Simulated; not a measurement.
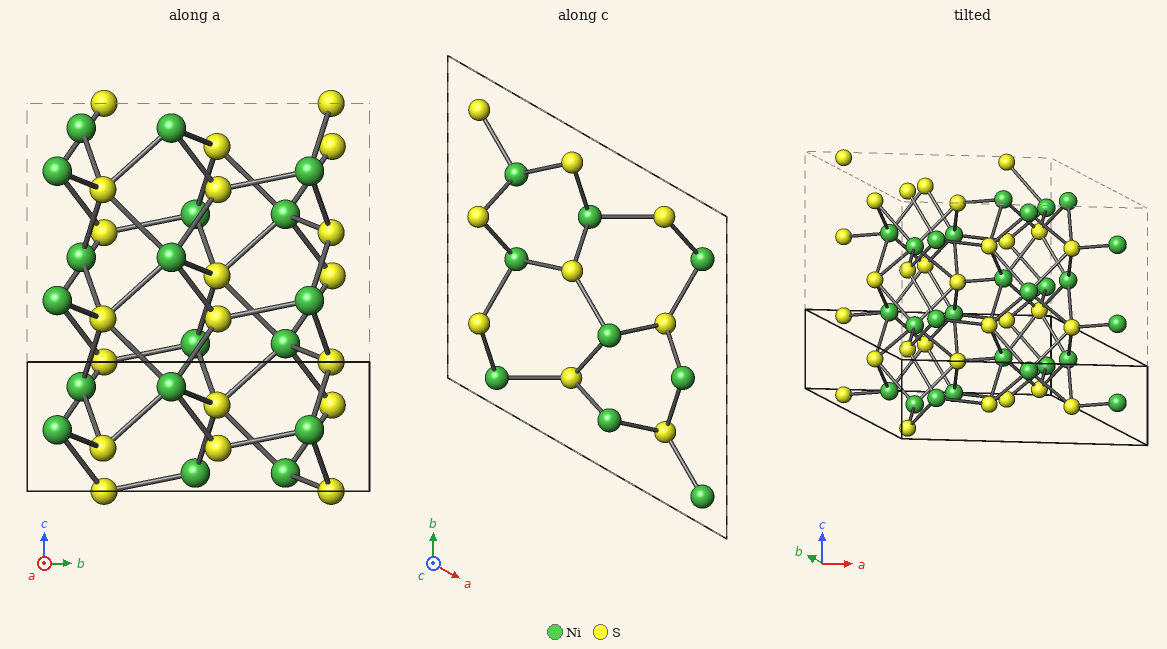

This ball-and-stick model is shown along the a axis, along the c axis and slightly off an axis. 1×1×3 cells are drawn; the solid outline is the conventional unit cell.

It has the composition NiS. The space group is R3m (No. 160); the lattice is rhombohedral (trigonal R). One cell contains 9 Ni, 9 S, 18 atoms in all. The coordination shell of Ni holds five S. About every S there are five Ni. Some metal-metal contacts may not be counted. The bonds build a three-dimensional framework.

It goes back to a structure as deposited in the Crystallography Open Database. Earlier steps of the study may have refined or changed the cell and positions. It went into a calculation with the program.

At this level of theory the cell isn't at rest (stretched, at -4 GPa), so its distances can differ from those at equilibrium, the more so the softer the solid.

Time and hardware: the run behind this (6 atoms in its input) took 4.7 min of wall time on 2 threads (processor not recorded). The program was a development build.
